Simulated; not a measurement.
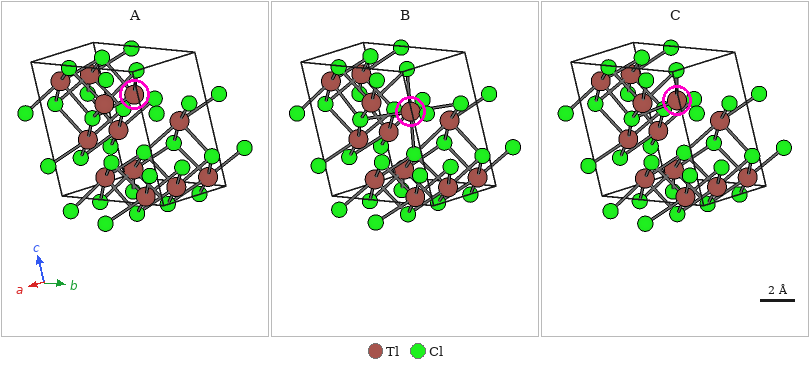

3 geometries from a converged minimum-energy path of a defect cell of composition Tl₁₁Cl₁₂ with a Tl vacancy (23 atoms in the cell), shuffled. A ball-and-stick model of the reduced simulation cell (origin moved), seen slightly off an axis. The moving atom is ringed, with any periodic copies. Lengths and directions refer to the drawn axes. Bonds to atoms that aren't drawn are left out.

The calculation used DFT PBEsol, scalar-relativistic, plane waves, PAW. Run with plane-wave cutoff 420 eV; k-point mesh 4 × 4 × 4; Gaussian smearing 0.05 eV; 5 movable images; climbing image from the first iteration; force threshold 0.05 eV/Å; iteration limit 60.

Which of them lies highest in energy?

B. In order along the path, whose images run from 0 to 6: A (image 0, 0.000 eV), C (image 1, +0.059 eV), B (image 3, +0.279 eV). It is a vacancy jump: a nearby atom moves into the empty site and leaves its own site empty. A Tl atom travels furthest, 3.24 Å from end to end, along [1 1 −1], on a straight line. At the highest image its nearest neighbour (Cl) is 3.05 Å away, against 3.04 Å at the start, and the surrounding atoms stand up to 0.14 Å off the mean of their end positions.

Limits of the set-up: the cell has an odd number of electrons but was run without spin polarisation.

The PBEsol path search behind this (23 atoms in its input) took 26 min of wall time on 4 threads of Intel Xeon 6975P-C (Granite Rapids), with a peak memory of 8.7 GiB. Command: `dft run input.yaml --threads 4 --pin off --max-ram 9216MiB --backend cpu --events-out ev --progress --plain --runs-dir out`. The host was shared with other jobs. The program was a development build.
